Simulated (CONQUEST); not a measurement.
## A series of single points on Ba₂CuHgO₄

System: Ba₂CuHgO₄ (P4/mmm, 8 atoms in the cell).
Method: Kohn-Sham DFT of a periodic cell, PBE, PseudoDojo NC PBE, no spin polarisation (CONQUEST 1.3).

The 7 runs differ only in the geometry, by an even scaling of the cell at fixed fractional positions. The structure derives from a Materials Project entry.

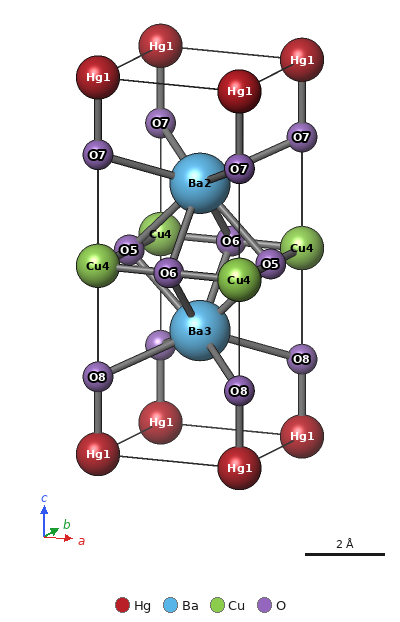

Figure 1. The structure of run 4 (ball-and-stick view of the cell of the calculation, seen slightly off an axis; atoms are numbered from 1 in the order of the input).

### Input of run 4
```
IO.Title Ba2CuHgO4
IO.Coordinates coords.dat
IO.FractionalAtomicCoords T
IO.Iprint 2
IO.Iprint_init 1
General.NumberOfSpecies 4
General.PseudopotentialType hamann
AtomMove.TypeOfRun static
AtomMove.FullStress T
Grid.PointsAlongX 48
Grid.PointsAlongY 48
Grid.PointsAlongZ 108
DM.SolutionMethod diagon
Diag.MPMesh T
Diag.GammaCentred T
Diag.MPMeshX 7
Diag.MPMeshY 7
Diag.MPMeshZ 3
Diag.kT 0.00183747
minE.SCTolerance 1e-6
SC.MaxIters 100
IO.AtomChargeOutput T
%block ChemicalSpeciesLabel
1 200.590 Hg
2 137.330 Ba
3 63.550 Cu
4 16.000 O
%endblock
```

Command:
```bash
OMP_NUM_THREADS=1 Conquest
```

Lattice vectors (Å) and fractional positions of run 4:
```
   3.933714    0.000000    0.000000
   0.000000    3.933714    0.000000
   0.000000    0.000000    9.827602
Hg  0.000000  0.000000  0.000000
Ba  0.500000  0.500000  0.695597
Ba  0.500000  0.500000  0.304403
Cu  0.000000  0.000000  0.500000
O   0.000000  0.500000  0.500000
O   0.500000  0.000000  0.500000
O   0.000000  0.000000  0.794971
O   0.000000  0.000000  0.205029
```

Run 6 has the same physical settings and fractional positions; its lattice vectors (Å) are:
```
   3.985479    0.000000    0.000000
   0.000000    3.985479    0.000000
   0.000000    0.000000    9.956927
```

### Results, with one run withheld

```tsv
run	volume per atom (Å³)	free energy per atom, from the lowest run given (meV)	pressure (GPa)
1	17.869	25.05	6.97
2	18.249	11.40	4.57
3	18.629	3.26	2.29
4	19.009	0.00	0.53
5	19.389	0.62	−1.03
6	19.770	?	?
7	20.150	12.52	−3.88
```

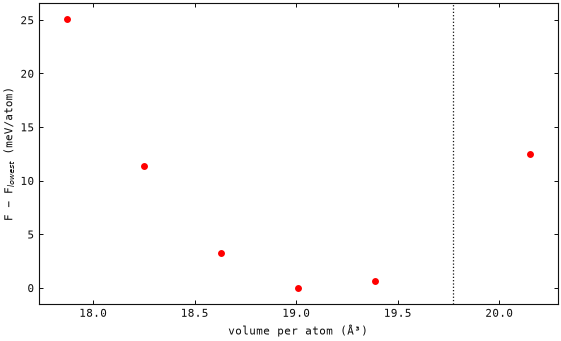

Figure 2. Free energy per atom of the runs given; the dotted line marks run 6.

Fit the runs given and predict run 6.

A cubic polynomial in V^(−2/3) (the Birch–Murnaghan form), fitted to the 6 runs given, misses them by at most 0.09 meV per atom. With x = V^(−2/3) − 0.14115 Å⁻², it reads F = 0.73061 + 1530.6 x + 5.9417e+05 x² + 4.4471e+06 x³ (meV per atom). At run 6 it gives 5.05 meV per atom, and the run itself gives 4.86. The slope of the fit gives a pressure −dF/dV of −2.52 GPa there, and the run prints −2.51 GPa. The fit has its minimum at 19.122 Å³ per atom, where V d²F/dV² gives 84 GPa. Cell shape and fractional positions are held, so this is the stiffness under even scaling; the relaxed bulk modulus wasn't computed.

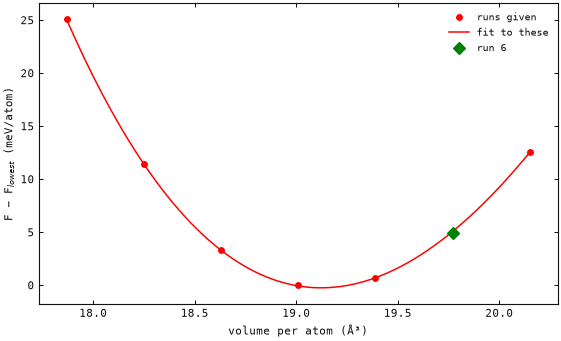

Figure 3. The fit and the withheld run.

### Some lines of the output (run 6)
```
[...]
          DFT Total Energy                 :      -478.421749498488452 Ha
          Free Energy (E-TS)               :      -478.422668326872326 Ha
          DFT Total Energy                 :      -478.421845319527108 Ha
          Free Energy (E-TS)               :      -478.422664558793542 Ha
          DFT Total Energy                 :      -478.421857980641903 Ha
          Free Energy (E-TS)               :      -478.422664233434887 Ha
          DFT Total Energy                 :      -478.421858368657979 Ha
          Free Energy (E-TS)               :      -478.422664208410310 Ha
          DFT Total Energy                 :      -478.421857474322508 Ha
          Free Energy (E-TS)               :      -478.422664240788038 Ha
          DFT Total Energy                 :      -478.421858001627925 Ha
      | Free Energy as E-TS      =      -478.422664240788038 Ha
      |* DFT total energy        =      -478.421858001627925 Ha
    force: Average pressure:     -2.50664075 GPa
```

Notes: Points of doubt noted for this run: small atomic basis. The run has no spin polarisation, so a magnetic state may lie lower. Spin–orbit coupling is left out, which matters for Hg. With a small basis of atomic orbitals these values can differ much from converged plane-wave results.

Timing: 7 timed runs behind this (PBE equation of state) took 3.7 to 5.7 min of wall time each (median 4 min), on one thread of AMD EPYC 7R43 (Zen 3). The hosts were shared with other jobs, which can slow a run.
